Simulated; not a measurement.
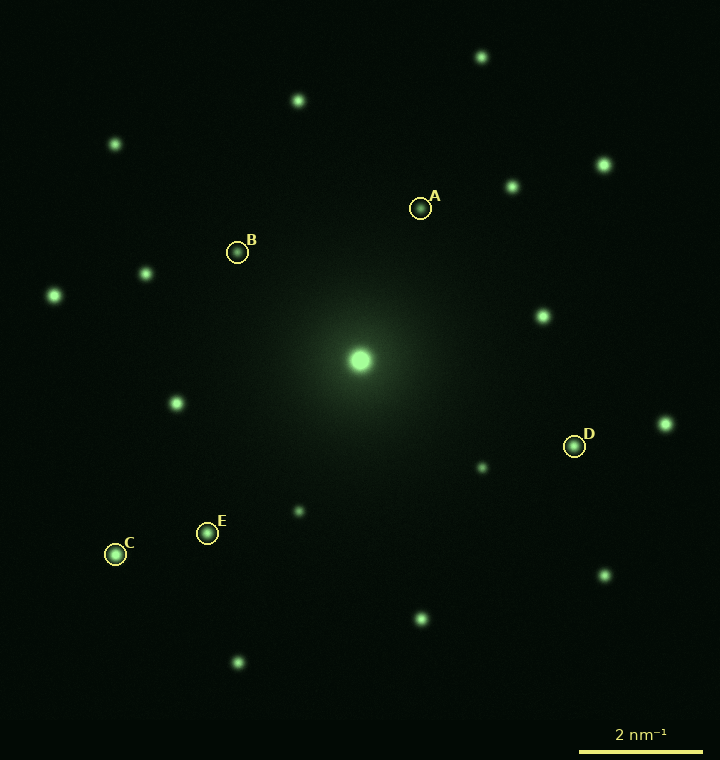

Simulated selected-area electron diffraction pattern (100 kV, kinematic approximation, thin crystal, B = 0.8 Å² for all atoms). The zone axis points towards the electron source and the pattern is seen from the source side.

Crystal: Sb2Pt, space group Pa-3 (No. 205), a = 6.506 Å. Structure: the geometry relaxed with DFT, PAW plane waves, r2scan.

| atom | site | symmetry | x | y | z |
| --- | --- | --- | --- | --- | --- |
| Pt | 4a | .-3. | 0.0000 | 0.0000 | 0.0000 |
| Sb | 8c | .3. | 0.3756 | 0.3756 | 0.3756 |

Spot A is indexed -1 1 -1 and spot B -1 1 1.

> Index the other marked spots.

C = −2A + B = 1 -1 3 (d = 1.962 Å). D = (1/2)A − (3/2)B = 1 -1 -2 (d = 2.656 Å). E = −(3/2)A + (1/2)B = 1 -1 2 (d = 2.656 Å).

> Give [uvw].

The cross product of A and B is parallel to [110]; every spot obeys hu + kv + lw = 0.

> What are the spacings of A and B and the angle between them?

d(A) = 3.756 Å, d(B) = 3.756 Å, and the angle is 70.5°.

Timing: the run behind this (12 atoms in its input) took 5.7 min of wall time on 2 threads of Arm Neoverse N1, with a peak memory of 1.4 GiB. The host was shared, and the program was a development build.
